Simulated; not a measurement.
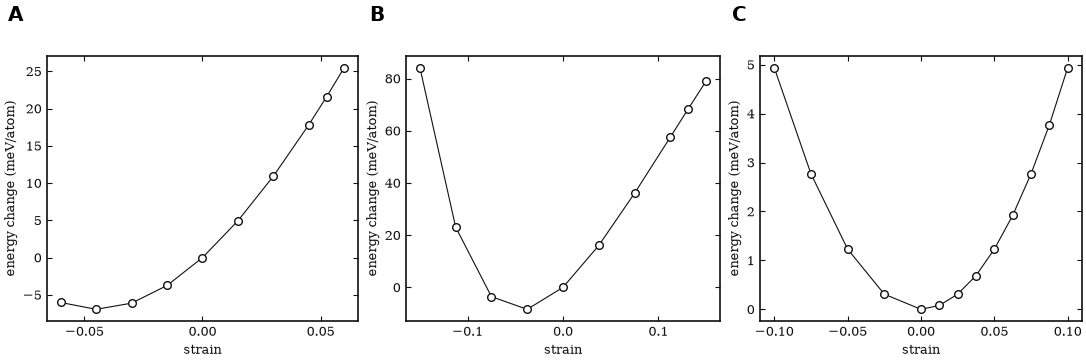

Each panel shows the energy change against strain for one of these solids: CsCaH₃, Pm-3m (No. 221), 19.7 Å³/atom, strain pattern [1, 0, 0, 0, 0, 0]; CsH, Fm-3m (No. 225), 32.4 Å³/atom, strain pattern [0, 0, 0, 0, 1, 0]; NaI, Fm-3m (No. 225), 33.9 Å³/atom, strain pattern [1, 0, 0, 0, 0, 0].

How it was computed, with an electronic-structure code: homogeneous strain of a crystal along one Voigt pattern with engineering shear, fractional coordinates fixed, by plane-wave density functional theory with PAW datasets, free energies less that of the undisturbed cell, pressure positive in compression; scalar-relativistic. Level: LDA, no spin polarisation.

Question: Which panel belongs to which solid?

Answer: A is CsCaH₃ (energy change from −6.94 meV/atom to 25.49 meV/atom); B is NaI (energy change from −8.41 meV/atom to 84.18 meV/atom); C is CsH (energy change from 0.00 meV/atom to 4.94 meV/atom).

For CsCaH₃, limits of the calculation: reference crystal is not relaxed.

For CsH, limits of the calculation: reference crystal is not relaxed.

For NaI, limits of the calculation: reference crystal is not relaxed.

Time and hardware: 29 of the runs behind this (LDA single point; inputs of 2 to 5 atoms) took 1.5 to 3.6 s of wall time each (median 2.5 s), on one thread of Arm Neoverse V1 (where recorded). Some hosts were shared with other jobs. The program was a development build.
